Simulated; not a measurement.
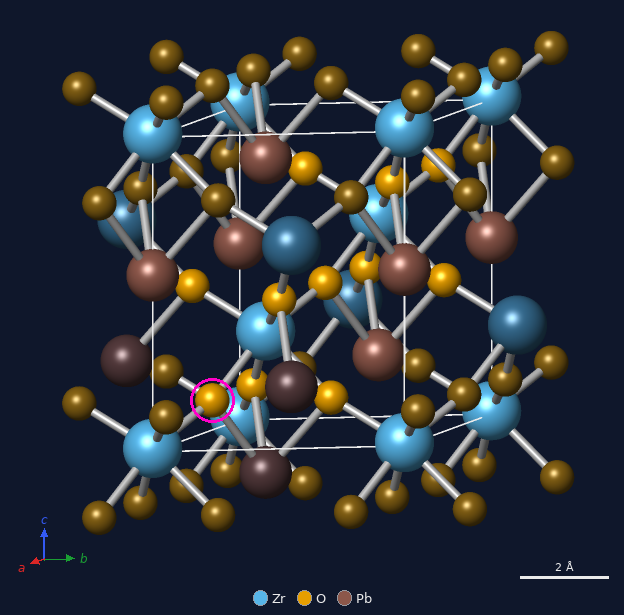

Ball-and-stick representation of a periodic structure, projected slightly off an axis. One drawn cell (a repeat of the simulation cell) is outlined, and atoms on its boundary appear in each equivalent place. Atoms of adjacent cells appear where they bond to atoms in the box, in fainter colours.

The composition is ZrPbO3.

Q: To which atoms is each Pb bonded?

A: Each Pb has three O in a trigonal pyramidal arrangement at about 2.4 Å. Some metal-metal contacts may not be counted.

Q: Which atom does the ring mark, and what are its neighbours?

A: It is an oxygen atom, bonded to two Zr and one Pb (about 2.0 to 2.2 Å to Zr, 2.4 Å to Pb).

Q: Describe the bonded network.

A: The bonds build a three-dimensional framework.

The cell started as a structure listed in the Materials Project. It was relaxed with the program, DFT LDA, scalar-relativistic, plane waves, PAW.

The LDA cell relaxation behind this (5 atoms in its input) took 6.7 min (wall time) on one thread of Arm Neoverse V2, with a peak memory of 0.45 GiB. The host was shared, so the time is rough. The program was a development build.
